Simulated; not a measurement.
## Energy of Pt along a strain of the cell

System: Pt (I4/mmm, 1 atom in the cell).
Method: DFT PBEsol, scalar-relativistic, plane waves, PAW, no spin polarisation.

The 5 runs differ only in the geometry, by a strain of the cell at fixed fractional positions. Against run 3, the strain is εxx = η and εyy = η. The structure derives from an entry of the Crystallography Open Database.

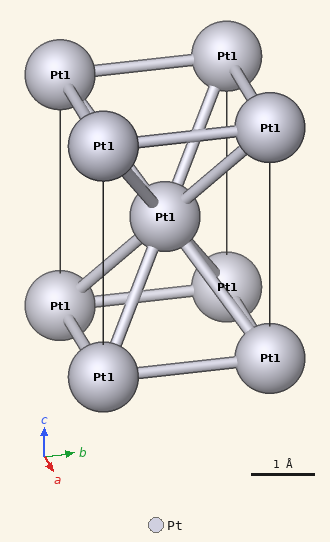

Figure 1. The structure of run 3 (ball-and-stick view of the cell 2 times as large as that of the calculation, set on its symmetry axes, seen at an oblique angle; atoms are numbered from 1 in the order of the input). An atom can appear more than once, as a periodic image.

**Input of run 3**
```yaml
crystal:
  lattice:
    - [0.0, 1.9579, 2.055795]
    - [1.9579, 0.0, 2.055795]
    - [1.9579, 1.9579, 0.0]
  atoms:
    - { symbol: Pt, position: [0.0, 0.0, 0.0] }
basis:
  ecutwfc: 420
kpoints:
  mp_grid: { grid: [20, 20, 20] }
hamiltonian:
  xc: pbesol
scf:
  occupations: { method: gaussian, width: 0.15 }
output:
  forces: true
  stress: true
  eigenvalues: true
```

Command:
```bash
dft run input.yaml --threads 1 --pin off --max-ram 2560MiB --backend cpu --events-out ev --progress --plain --runs-dir out
```

Lattice vectors (Å) and fractional positions of run 3:
```
   0.000000    1.957900    2.055795
   1.957900    0.000000    2.055795
   1.957900    1.957900    0.000000
Pt  0.000000  0.000000  0.000000
```

Run 4 differs from it as follows:
```diff
-    - [0.0, 1.9579, 2.055795]
-    - [1.9579, 0.0, 2.055795]
-    - [1.9579, 1.9579, 0.0]
+    - [0.0, 2.0068475, 2.055795]
+    - [2.0068475, 0.0, 2.055795]
+    - [2.0068475, 2.0068475, 0.0]
```

**Results, with one run withheld**

| run | strain parameter η (%) | free energy per atom, from the lowest run given (meV) | pressure (GPa) |
| --- | --- | --- | --- |
| 1 | −5.0000 | 70.40 | 20.25 |
| 2 | −2.5000 | 0.00 | 1.91 |
| 3 | 0.0000 | 13.85 | −11.54 |
| 4 | 2.5000 | ? | ? |
| 5 | 5.0000 | 216.70 | −27.92 |

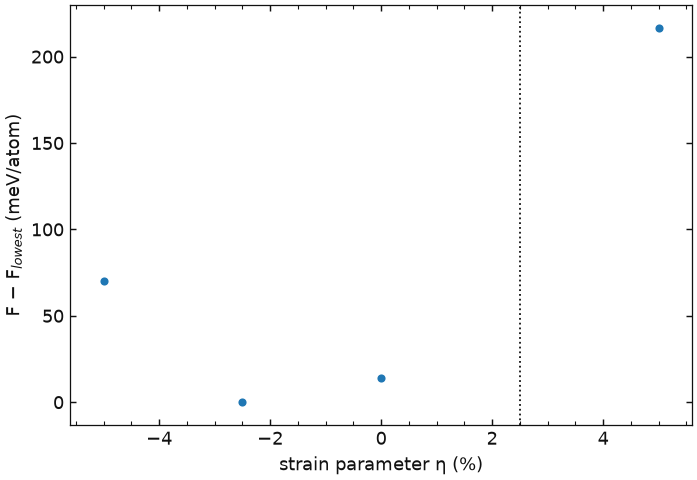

Figure 2. Free energy per atom of the runs given; the dotted line marks run 4.

Estimate the energy of run 4 from the others.

A quadratic polynomial in the coordinate, fitted to the 4 runs given, misses them by at most 5.64 meV per atom. With x = η + 0.6250, it reads F = 2.3788 + 8.2508 x + 5.3291 x² (meV per atom). At run 4 it gives 80.20 meV per atom, and the run itself gives 91.56. The fit has its minimum at η = −1.3991 %.

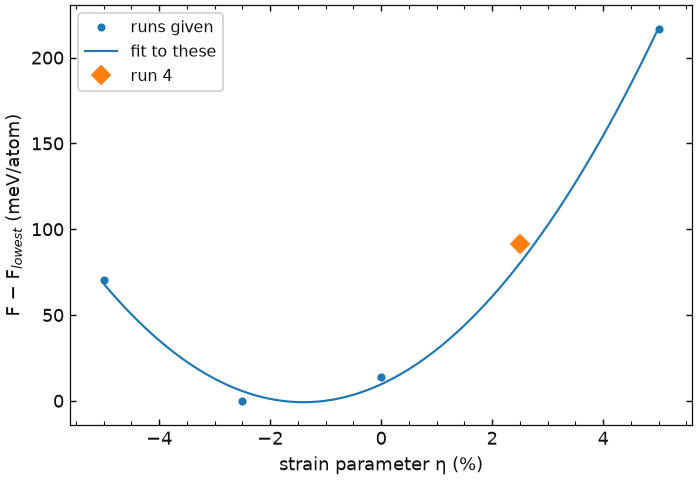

Figure 3. The fit and the withheld run.

**Output, shortened to warnings, some set-up lines, iterations and results (run 4)**
```
Basis set: ecut = 420 eV, 331 PW (Γ), exchange–correlation on 40×40×40 points (8 copies of the dense FFT grid, shifted against one another)
Symmetry: 16 space group operations
k-points: 641 of 8000
Initial density: superposition of atomic densities (neutral atoms: chi_scale 0, normalization atom), corrected by the library's trained network
[...]
SCF iter   1: F=—  HF=-12383.719478 eV  |F-HF|=—  |Δ(HF+E_count)|=         —  Δρ=7.25e-3  dr2=6.93e-3  ethr=1.77e-3  ⟨swp⟩=4.9  Hψ=43665  notcnv=0
SCF iter   2: F=—  HF=-12383.717689 eV  |F-HF|=—  |Δ(HF+E_count)|=   1.79e-3  Δρ=3.16e-3  dr2=1.15e-3  ethr=3.85e-5  ⟨swp⟩=1.5  Hψ=14596  notcnv=0
SCF iter   3: F=—  HF=-12383.717410 eV  |F-HF|=—  |Δ(HF+E_count)|=   2.79e-4  Δρ=4.25e-4  dr2=9.81e-6  ethr=6.40e-6  ⟨swp⟩=2.0  Hψ=11155  notcnv=0
SCF iter   4: F=—  HF=-12383.717421 eV  |F-HF|=—  |Δ(HF+E_count)|=   1.02e-5  Δρ=5.77e-5  dr2=1.55e-7  ethr=5.45e-8  ⟨swp⟩=2.4  Hψ=12748  notcnv=0
SCF iter   5: F=-12383.717421 eV  HF=-12383.717421 eV  |F-HF|=1.17e-9  |Δ(HF+E_count)|=   1.21e-7  Δρ=5.46e-6  dr2=2.55e-9  ethr=8.60e-10  ⟨swp⟩=2.7  Hψ=14267  notcnv=0
SCF iter   6: F=-12383.717421 eV  HF=-12383.717421 eV  |F-HF|=1.64e-11  |Δ(HF+E_count)|=  9.82e-11  Δρ=7.62e-7  dr2=3.55e-11  ethr=1.42e-11  ⟨swp⟩=1.8  Hψ=25245  notcnv=0
SCF 1 converged in 6 iterations: F = -12383.717421 eV  dr2 = 3.55e-11
SCF converged after 6 iterations
Free energy (F): -12383.717421 eV
Harris-Foulkes:  -12383.717421 eV  (|F-HF|=1.64e-11)
Internal energy: -12383.694417 eV  (E = F + TS)
E sigma→0 (E₀):  -12383.705919 eV
Entropy (-TS):   -0.023004 eV (-23.004 meV/atom)
Fermi energy:    20.460472 eV
--- Per-component energies (eV) ---
  E_band       = -173.950962
  E_kinetic    = 634.688781
  E_local      = -1586.137531  (includes V_loc(G=0)·N_el)
  E_nonlocal   = 203.079275
  E_hartree    = 582.780675
  E_xc         = -258.961741
  E_vxc        = -300.581597  (∫ρ·V_xc dr)
  E_paw        = -9316.074326  (= ΣΔE_a)
  E_vpaw       = -290.561489  (= ΣTr[D̂ρ^β])
  E_aug_tail   = 0.000214  (compensation charges beyond the density's cutoff)
  E_ewald      = -2643.356745
  E_core_change = 0.286981  (= ΣΔE_core)
  E_smearing   = -0.023004  (= −TS)
  E_closure    = 0.000000  (closes the sum)
  Σ components = -12383.717421   (vs F -12383.717421, Δ=0.00e0)
--- Forces (eV/Å), atoms counted from 1 ---
  atom   1  Pt    -0.00000000     0.00000000     0.00000000
  max |Σ_I F_I| component: 9.86e-32 eV/Å
--- Stress (GPa, compression-positive) ---
      -20.601527       0.000000       0.000000
        0.000000     -20.601527       0.000000
        0.000000       0.000000     -22.368961
  P = ⅓ Tr σ = -21.1907 GPa (-211.907 kbar)
```

Notes: Spin–orbit coupling is left out, which matters for Pt.

Run times: 5 timed runs behind this (PBEsol single point) needed 3 to 7.7 s of wall time each (median 6.7 s), on one thread of Intel Xeon Platinum 8259CL (Skylake/Cascade Lake). The hosts were shared, so the times are rough. The program was a development build.
